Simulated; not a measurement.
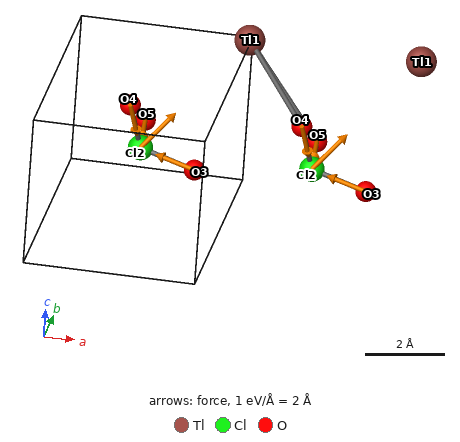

Starting geometry of a crystal of TlClO3 (set up in R3m) with the computed forces as orange arrows. Style: ball-and-stick. Shown: the cell of the calculation, repeated 2 × 1 × 1 with one cell outlined, from a free direction.

Case: volume × 1.03, shape and atoms relaxed.

Computed with an electronic-structure code, DFT r2SCAN, scalar-relativistic, plane waves, PAW.

Input file:
```yaml
crystal:
  lattice:
    - [3.0541258126, 1.7633003601, 2.7243548725]
    - [-3.0541258126, 1.7633003601, 2.7243548725]
    - [0.0, -3.5266007201, 2.7243548726]
  atoms:
    - { symbol: Tl, position: [0.9867103149, 0.9867103149, 0.9867103149] }
    - { symbol: Cl, position: [0.5103486465, 0.5103486465, 0.5103486465] }
    - { symbol: O, position: [0.8453117407, 0.448814649, 0.448814649] }
    - { symbol: O, position: [0.448814649, 0.448814649, 0.8453117407] }
    - { symbol: O, position: [0.448814649, 0.8453117407, 0.448814649] }
basis:
  ecutwfc: 500
kpoints:
  mp_grid: { grid: [6, 6, 6] }
hamiltonian:
  xc: r2scan
scf:
  occupations: { method: gaussian, width: 0.02 }
output:
  forces: true
  stress: true
  eigenvalues: true
relax:
  adjacent_minimum: "off"
  f_tol: 0.01
  max_steps: 30
  cell: { stress_tol: 0.1, fix: [volume] }
```

Run as
```bash
dft run input.yaml --threads 1 --pin off --max-ram 2560MiB --backend cpu --events-out ev --progress --plain --runs-dir out
```

Q: What follows when this structure is relaxed?

A: It isn't relaxed: the largest force vector, on Cl2, is 0.64 eV/Å. The final displacements follow the starting forces only in part (cosine between the two patterns 0.34). Tl1 moves most relative to the cell: 0.035 Å along [1 1 1]. By element the largest moves are Tl 0.035 Å, O 0.013 Å, Cl 0.002 Å. The drawn cell changes at constant volume: a = b = c 4.456 → 4.460 Å (+0.1 %), α 86.5° → 85.8°, β 86.5° → 85.8°, γ 86.5° → 85.8°. Among the contacts that change: Tl1–O3 3.013 → 2.992 Å, Cl2–O3 1.513 → 1.498 Å, Tl1–O3 (another image) 3.132 → 3.126 Å. The space group stays R3m (No. 160). Over 3 accepted moves (4 points after the start) the energy falls by 2.6 meV per atom. The largest force component goes from 0.64 to 0.0059 eV/Å. Pressure: −2.16 GPa at the start and −0.55 GPa at the end. At 1 point the geometry stayed and the basis and grid were re-selected for the new cell (energy shift of less than 0.05 meV per atom at most each time). The run took 2.8 min on 1 thread of Arm Neoverse N1, with other jobs on the host, peak memory 0.6 GiB.
